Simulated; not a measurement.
A series of calculations on YCu2

**1. Relaxation**

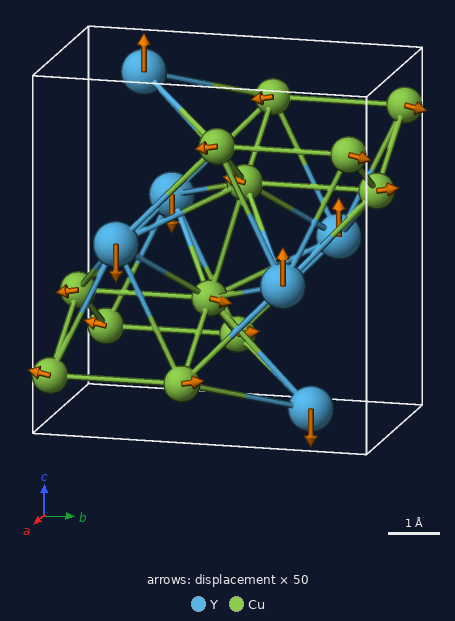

A relaxation of solid YCu2 (set up in Imma). The starting structure is drawn; orange arrows show the displacements (the part carried along by the change of the cell is left out), magnified 50 times.

Style: ball-and-stick. Shown: the conventional cell (2 times the calculation's cell), slightly off an axis. Lengths and directions refer to the drawn axes.

Case: volume × 1.06, shape and atoms relaxed.

Level of theory: DFT PBEsol, scalar-relativistic, plane waves, PAW. (plane-wave cutoff 420 eV; k-point mesh 10 × 10 × 10; occupations gaussian; smearing width 0.1 eV; no spin polarisation; cell relaxed at fixed volume; force threshold 0.01 eV/Å; at most 30 steps)

Q: Atoms of which element are displaced furthest, and by how much?

A: Yttrium: up to 0.016 Å, against 0.010 Å for copper.

Q: What happened in the run?

A: The largest moves relative to the cell, 0.016 Å, are those of Y atoms. By element the largest moves are Y 0.016 Å, Cu 0.010 Å. The drawn cell changes at constant volume: a 4.309 → 4.295 Å (−0.3 %), b 6.891 → 6.931 Å (+0.6 %), c 7.339 → 7.319 Å (−0.3 %). Among the contacts that change: Cu–Cu 2.715 → 2.750 Å, Cu–Y 3.093 → 3.078 Å, Y–Y 3.504 → 3.518 Å, Cu–Cu 2.491 → 2.481 Å. The space group stays Imma (No. 74). The energy falls by 0.3 meV per atom in 2 accepted moves (3 points after the start). Largest force component: 0.038 eV/Å at the start, 0.0094 eV/Å at the end. Pressure: −4.88 GPa at the start and −4.72 GPa at the end. The SCF was repeated once at an unchanged geometry on a basis and grid sized afresh for the cell, which shifted the energy by less than 0.05 meV per atom at most.

**2. Relaxation**

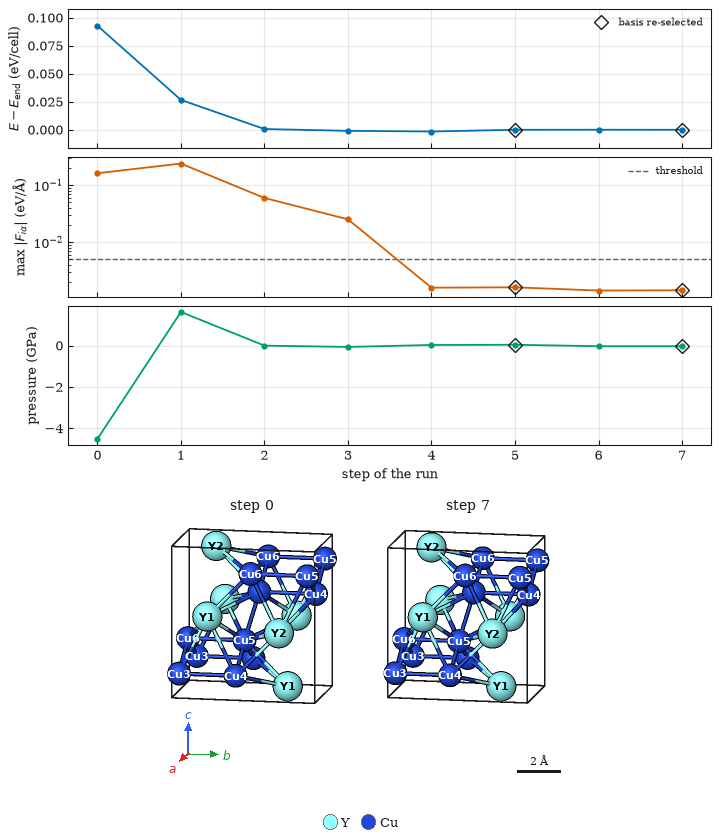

First and last geometry of a relaxation of solid YCu2 (set up in Imma), with the history of the run. Style: ball-and-stick. Shown: the conventional cell (2 times the calculation's cell), slightly off an axis. Lengths and directions refer to the drawn axes.

Level of theory: DFT PBEsol, scalar-relativistic, plane waves, PAW.

Input
```yaml
crystal:
  lattice:
    - [-2.154, 3.4455, 3.6515]
    - [2.154, -3.4455, 3.6515]
    - [2.154, 3.4455, -3.6515]
  atoms:
    - { symbol: "Y", position: [0.796, 0.546, 0.25] }
    - { symbol: "Y", position: [0.204, 0.454, 0.75] }
    - { symbol: Cu, position: [0.214, 0.162, 0.052] }
    - { symbol: Cu, position: [0.61, 0.162, 0.448] }
    - { symbol: Cu, position: [0.786, 0.838, 0.948] }
    - { symbol: Cu, position: [0.39, 0.838, 0.552] }
basis:
  ecutwfc: 420
kpoints:
  mp_grid: { grid: [10, 10, 10] }
hamiltonian:
  xc: pbesol
scf:
  occupations: { method: gaussian, width: 0.1 }
output:
  forces: true
  stress: true
  eigenvalues: true
  write_density: true
  write_potential: true
  elf: true
  volumetric_format: npy
relax:
  adjacent_minimum: "off"
  f_tol: 0.005
  max_steps: 80
  cell: { stress_tol: 0.05 }
```

Launched with:
```bash
dft run input.yaml --threads 1 --pin off --max-ram 2560MiB --backend cpu --events-out ev --progress --plain --runs-dir out
```

> Read the history and describe the run.

It converged. The largest moves relative to the cell, 0.023 Å, are those of Cu3, Cu4, Cu5 and Cu6. Cu6 goes roughly along [0 1 −1]. Largest moves by element: Cu 0.023 Å, Y 0.005 Å. The drawn cell changes as follows: a 4.308 → 4.237 Å (−1.7 %), b 6.891 → 6.724 Å (−2.4 %), c 7.303 → 7.216 Å (−1.2 %); the volume changes by −5.2 %. Near-neighbour distances that change, for instance: Cu3–Cu4 2.729 → 2.635 Å, Y1–Y2 3.510 → 3.425 Å, Y1–Cu3 3.119 → 3.047 Å, Cu3–Cu6 2.508 → 2.451 Å. The space group stays Imma (No. 74). After 5 accepted moves (7 points after the start) the energy has fallen by 92.9 meV per cell of the calculation. The largest force component goes from 0.16 to 0.0014 eV/Å. Pressure: −4.51 GPa at the start and −0.03 GPa at the end. At 2 points the geometry stayed and the basis and grid were re-selected for the new cell (energy shift of 1.6 meV per cell of the calculation at most each time).

**3. A change**

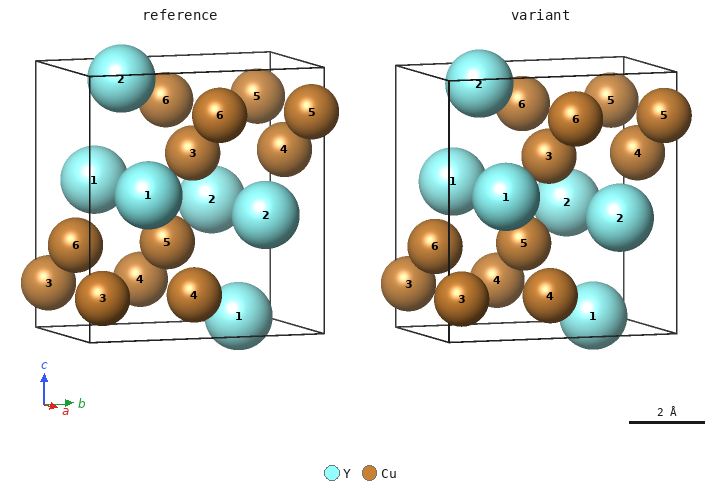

Left: crystalline YCu2 (set up in Imma). Right: the same structure after one change, at the same scale. Style: spheres-only. Shown: the conventional cell (2 times the calculation's cell), slightly off an axis. Lengths and directions refer to the drawn axes.

Computed with DFT PBEsol, scalar-relativistic, plane waves, PAW. Settings: plane-wave cutoff 420 eV; k-point mesh 10 × 10 × 10; occupations gaussian; smearing width 0.1 eV; no spin polarisation.

What distinguishes the right structure from the left one?

Answer. The volume is changed by −6.0 %. The cell's shape and the atoms are relaxed at that volume.

And its effect?

Answer. Cell: a 4.237 → 4.168 Å (−1.6 %), b 6.724 → 6.537 Å (−2.8 %), c 7.216 → 7.092 Å (−1.7 %). Volume −6.0 %. The largest moves relative to the cell, 0.021 Å, are those of Y1 and Y2. Y2 goes along −c. Largest moves by element: Y 0.021 Å, Cu 0.010 Å. Among the bonded contacts that change: Cu–Cu 2.635 → 2.542 Å, Cu–Y 2.921 → 2.855 to 2.868 Å, Cu–Y 3.067 → 3.002 Å, Cu–Cu 2.484 → 2.439 Å. The space group stays Imma (No. 74). It costs 19.7 meV per atom. Pressure: 0.0 GPa before, 6.6 GPa after.

Wall times with 6 atoms in the input: PBEsol fixed-volume relaxation (2 runs), 4.5 to 4.8 min each; PBEsol single point, 4.8 min; PBEsol cell relaxation, 9.7 min. They ran on one thread of Arm Neoverse V1. Each time covers all that its run computed. The hosts were shared with other jobs. The program was a development build.
